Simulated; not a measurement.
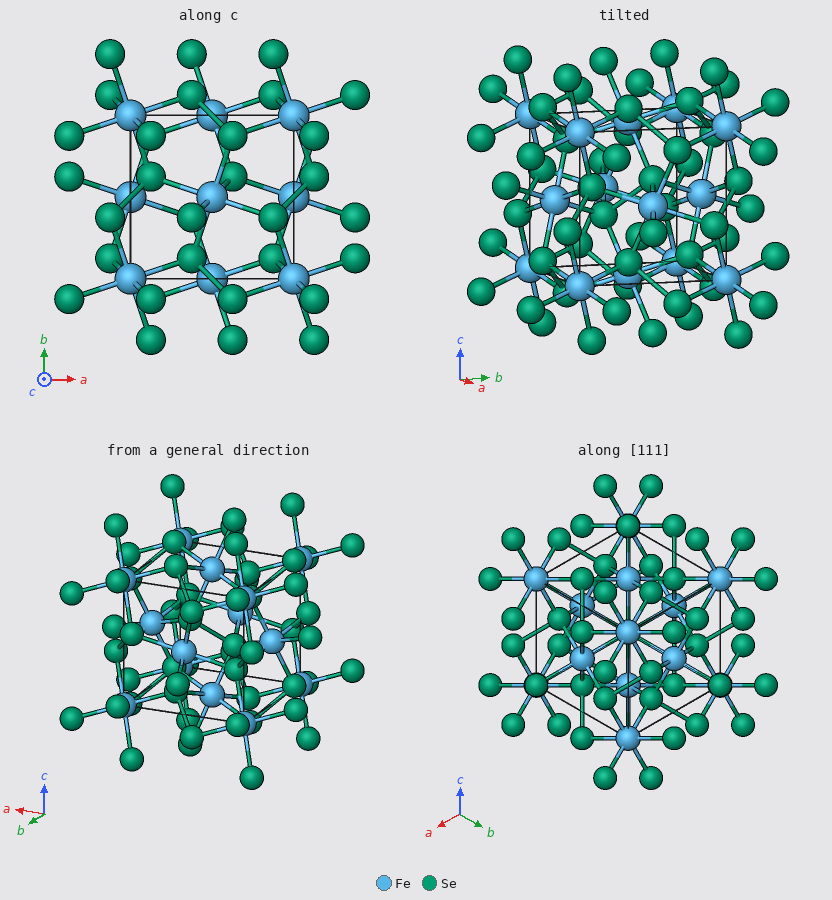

Structure drawing (ball-and-stick), viewed along the c axis, slightly off an axis, from a general direction and along [111]. Thin lines show the conventional unit cell, with boundary atoms drawn in all their periodic places. Some atoms of the next cells are drawn as well.

Contacts drawn as bonds: Fe–Se up to 3.02 Å, Se–Se up to 2.78 Å (cut-off distances).

The composition is FeSe2.

Name the structure type.

Answer. Pyrite.

How many neighbours does Fe have, and of what kind?

Answer. Each Fe has six Se in a distorted octahedral arrangement.

What lies around Se?

Answer. Three Fe and one Se in a distorted tetrahedral arrangement.

In how many dimensions do the bonds extend?

Answer. The bonds build a three-dimensional framework.

Source of the structure: a structure listed in the Materials Project. A relaxation with DFT PBE, scalar-relativistic, plane waves, PAW gave the geometry drawn.

Cost: the PBE cell relaxation behind this (12 atoms in its input) took 3.4 min on one thread of Arm Neoverse V1, with a peak memory of 0.94 GiB. The host was shared with other jobs. The program was a development build.
